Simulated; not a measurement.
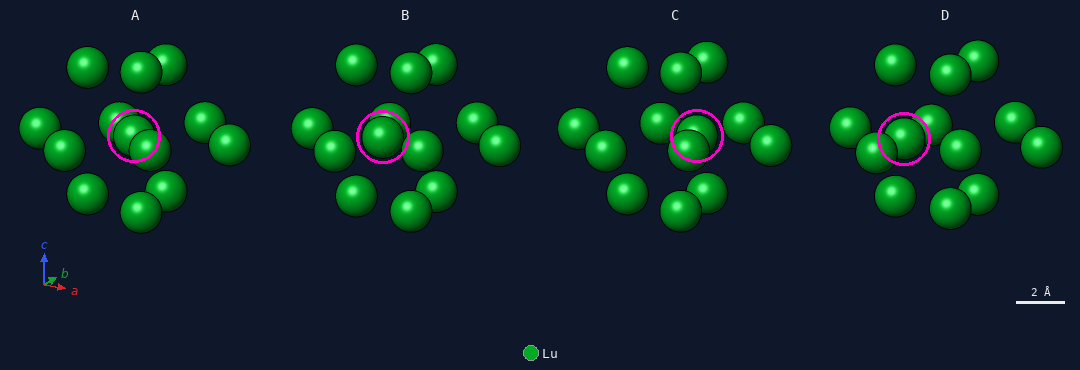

4 geometries from a converged minimum-energy path of a defect cell of composition Lu with a Lu vacancy (15 atoms in the cell), shuffled. The picture is a spheres-only view of the atoms within 4.8 Å of the middle of the path, seen slightly off an axis. The moving atom is ringed, with any periodic copies.

Computed with DFT, PAW plane waves, PBE. Set-up: plane-wave cutoff 420 eV; k-point mesh 2 × 2 × 2; Gaussian smearing 0.1 eV; 3 movable images; climbing image; force threshold 0.1 eV/Å; iteration limit 40.

Which of them lies highest in energy?

Answer. A. In order along the path, whose images run from 0 to 4: C (image 1, +0.099 eV), A (image 2, +0.236 eV), B (image 3, +0.098 eV), D (image 4, 0.000 eV). It is a vacancy jump: a nearby atom moves into the empty site and leaves its own site empty. A Lu atom travels furthest, 3.56 Å from end to end, along [−1 −1 0], on a path that bends up to 0.32 Å away from the straight line. At the highest image its nearest neighbour (Lu) is 3.31 Å away, against 3.49 Å at the start, and the surrounding atoms stand up to 0.58 Å off the mean of their end positions.

Limits of the set-up: the k-point mesh may be coarse for a cell with partly filled bands; the periodic images lie only 7.1 Å apart, so the values are limited by the cell's size.

Cost: 12 min on 4 threads of Arm Neoverse V1 (shared host), peak memory 3.8 GiB.
